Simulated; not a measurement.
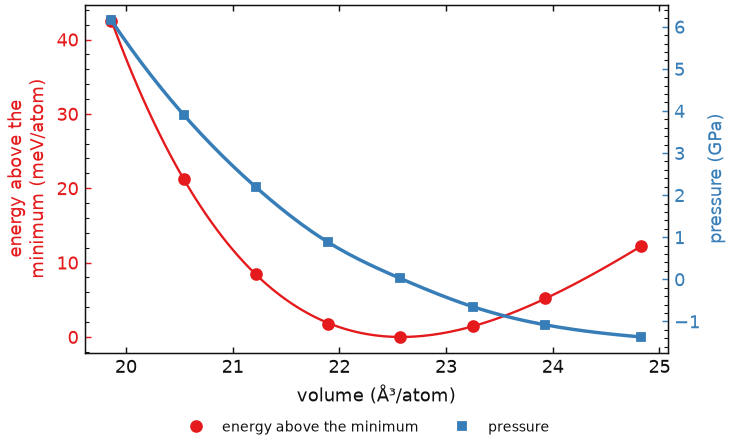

Plotted: energy above the minimum and pressure against volume for SnS₂, space group P-3m1 (No. 164).

Starting cell:
```xyz
3
Lattice="3.6686 0.0000 0.0000 -1.8343 3.1771 0.0000 0.0000 0.0000 5.8096" Properties=species:S:1:pos:R:3 pbc="T T T"
Sn    0.0000    0.0000    0.0000
S     0.0000    2.1181    1.4784
S     1.8343    1.0590    4.3313
```

Computed with an electronic-structure code: third-order Birch-Murnaghan fit to density functional energies at scaled volumes of the given relaxed cell, shape and atoms relaxed at each volume (as far as symmetry leaves them free); energies count from the fitted minimum; plane waves with PAW datasets, Γ-centred k mesh. Level: PBE with D3(BJ), no spin polarisation.

wave cutoff 420 eV; k mesh 9×9×6; occupations Gaussian; smearing width 0.02 eV.

How stiff is the solid, and where is its volume at rest?

A third-order Birch–Murnaghan fit gives V0 = 22.58 Å³/atom, B0 = 25.9 GPa.

Read off the course of the pressure.

It falls from 6.15 GPa at volume 19.863 Å³/atom to −1.37 GPa at 24.829 Å³/atom, and changes sign near 22.59 Å³/atom.

Limits of the calculation: odd k mesh can miss points on the zone edge; pressure derivative unusual.

Wall times with 3 atoms in the input, where recorded: PBE+D3(BJ) fixed-volume relaxation (7 runs), 13 to 24 s each; PBE+D3(BJ) cell relaxation, 20 s. They ran on one thread of Arm Neoverse V2. Each time covers all that its run computed. The hosts were shared, and the program was a development build.
